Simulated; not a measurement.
# Calculations on YSi2Pd2

Part 1: Relaxation

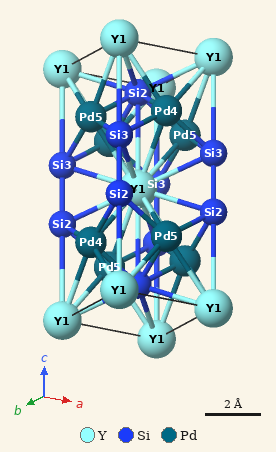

Crystalline YSi2Pd2 (set up in I4/mmm), before the relaxation. A ball-and-stick model of the conventional cell (2 times the calculation's cell), seen from a free direction. Lengths and directions refer to the drawn axes.

Case: relaxed at 2 GPa.

These are results of DFT PBEsol, scalar-relativistic, plane waves, PAW, not measurements.

Input
```yaml
crystal:
  lattice:
    - [-2.0361207335, 2.0361207335, 4.9192093904]
    - [2.0361207335, -2.0361207335, 4.9192093904]
    - [2.0361207335, 2.0361207335, -4.9192093904]
  atoms:
    - { symbol: "Y", position: [0.0, 0.0, 0.0] }
    - { symbol: Si, position: [0.3829911674, 0.3829911674, 0.0] }
    - { symbol: Si, position: [0.6170088326, 0.6170088326, 0.0] }
    - { symbol: Pd, position: [0.75, 0.25, 0.5] }
    - { symbol: Pd, position: [0.25, 0.75, 0.5] }
basis:
  ecutwfc: 420
kpoints:
  mp_grid: { grid: [12, 12, 12] }
hamiltonian:
  xc: pbesol
scf:
  occupations: { method: gaussian, width: 0.1 }
output:
  forces: true
  stress: true
  eigenvalues: true
relax:
  adjacent_minimum: "off"
  f_tol: 0.008
  max_steps: 50
  cell: { stress_tol: 0.08, p_target: 2.0 }
```

Launched with:
```bash
dft run input.yaml --threads 1 --pin off --max-ram 2560MiB --backend cpu --events-out ev --progress --plain --runs-dir out
```

### Predict the outcome.

The largest moves relative to the cell, 0.005 Å, are those of Si2 and Si3. Si2 goes along +c. Pd and Y stay in place. The volume changes by +0.5 %, with a = b 4.072 → 4.074 Å (0.0 %), c 9.838 → 9.884 Å (+0.5 %). Among the contacts that change: Y1–Si2 3.768 → 3.791 Å, Y1–Pd4 3.193 → 3.202 Å, Si2–Pd4 2.420 → 2.427 Å. The space group stays I4/mmm (No. 139). The energy falls by 1.5 meV per atom in 3 accepted moves (4 points after the start). With the target pressure of 2 GPa, the enthalpy E + pV changes by −0.4 meV per atom. The largest force component goes from 0.085 to 0.0056 eV/Å. Pressure: 3.00 GPa at the start and 2.01 GPa at the end. At 1 point the geometry stayed and the basis and grid were re-selected for the new cell (energy shift of less than 0.05 meV per atom at most each time).

Part 2: Relaxation

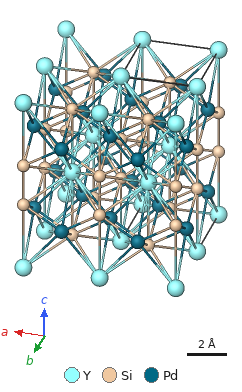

This is the input geometry for a relaxation of solid YSi$_{2}$Pd$_{2}$ (set up in I4/mmm). The picture is a ball-and-stick view of the conventional cell (2 times the calculation's cell), repeated 2 × 2 × 1 with one cell outlined, seen from a free direction. Lengths and directions refer to the drawn axes.

Theory: DFT PBEsol, scalar-relativistic, plane waves, PAW.

Input
```yaml
crystal:
  lattice:
    - [-2.0619468537, 2.0619468537, 4.8986134664]
    - [2.0619468537, -2.0619468537, 4.8986134664]
    - [2.0619468537, 2.0619468537, -4.8986134664]
  atoms:
    - { symbol: "Y", position: [0.0, 0.0, 0.0] }
    - { symbol: Si, position: [0.3817061025, 0.3817061025, 0.0] }
    - { symbol: Si, position: [0.6182938975, 0.6182938975, 0.0] }
    - { symbol: Pd, position: [0.75, 0.25, 0.5] }
    - { symbol: Pd, position: [0.25, 0.75, 0.5] }
basis:
  ecutwfc: 420
kpoints:
  mp_grid: { grid: [12, 12, 12] }
hamiltonian:
  xc: pbesol
scf:
  occupations: { method: gaussian, width: 0.1 }
output:
  forces: true
  stress: true
  eigenvalues: true
relax:
  adjacent_minimum: "off"
  f_tol: 0.005
  max_steps: 80
  cell: { stress_tol: 0.05 }
```

Run as
```bash
dft run input.yaml --threads 1 --pin off --max-ram 2560MiB --backend cpu --events-out ev --progress --plain --runs-dir out
```

Where does the relaxation end?

After 3 accepted moves (4 points after the start) the energy has fallen by 0.9 meV per atom. Largest force component: 0.057 eV/Å at the start, 0.0014 eV/Å at the end. Pressure: 0.03 GPa at the start and 0.02 GPa at the end. The SCF was repeated once at an unchanged geometry on a basis and grid sized afresh for the cell, which shifted the energy by less than 0.05 meV per atom at most. The largest moves relative to the cell, 0.013 Å, are those of Si2 and Si3. Si3 goes along −c. Y and Pd stay in place. Cell: a = b 4.124 → 4.098 Å (−0.6 %), c 9.797 → 9.901 Å (+1.1 %). Volume −0.2 %. Some distances before and after: Y1–Si2 3.740 → 3.792 Å, Y1–Si2 (another image) 3.138 → 3.121 Å, Y1–Pd4 3.202 → 3.213 Å. The space group stays I4/mmm (No. 139).

The end point in the same view:

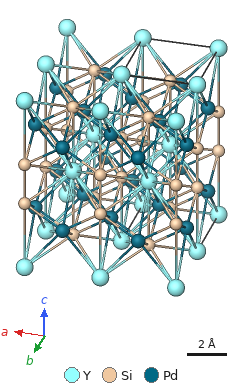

Part 3: A change

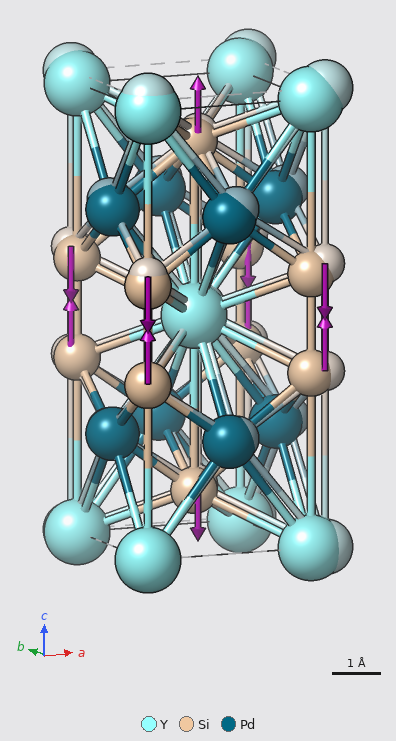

A crystal of YSi$_{2}$Pd$_{2}$ (set up in I4/mmm), drawn pale, and a changed version of it, drawn solid. The purple arrows show how the atoms are displaced (without the part that the change of the cell carries along), magnified 20 times. Style: ball-and-stick. Shown: the conventional cell (2 times the calculation's cell), slightly off an axis. Lengths and directions refer to the drawn axes.

The calculation used DFT PBEsol, scalar-relativistic, plane waves, PAW. Settings: plane-wave cutoff 420 eV; occupations gaussian; smearing width 0.1 eV; no spin polarisation. The k-mesh is chosen for each cell (12×12×12, 14×14×14).

What was done to the structure, and with what result?

Answer. The crystal is put under a hydrostatic pressure of 40 GPa. Cell and atoms are relaxed at that pressure. Cell: a = b 4.098 → 3.777 Å (−7.8 %), c 9.901 → 9.678 Å (−2.3 %). Volume −17.0 %. The largest moves relative to the cell, 0.062 Å, are those of Si atoms. Y and Pd stay in place. Some distances before and after: Si–Y 3.121 → 2.877 Å, Si–Si 2.317 → 2.140 Å, Pd–Y 3.213 → 3.069 Å, Pd–Si 2.436 → 2.321 Å. The space group stays I4/mmm (No. 139). Energy change: +298 meV per atom. (The two runs use different k-meshes.) Pressure: 0.0 GPa before, 40.0 GPa after.

Time and hardware: 3 of the runs behind this (inputs of 5 atoms) took 2 to 3.9 min of wall time each, on one thread of Arm Neoverse N1 or Arm Neoverse V2. Of these: PBEsol cell relaxation, 2 min. The hosts were shared, so the times are rough. The program was a development build.
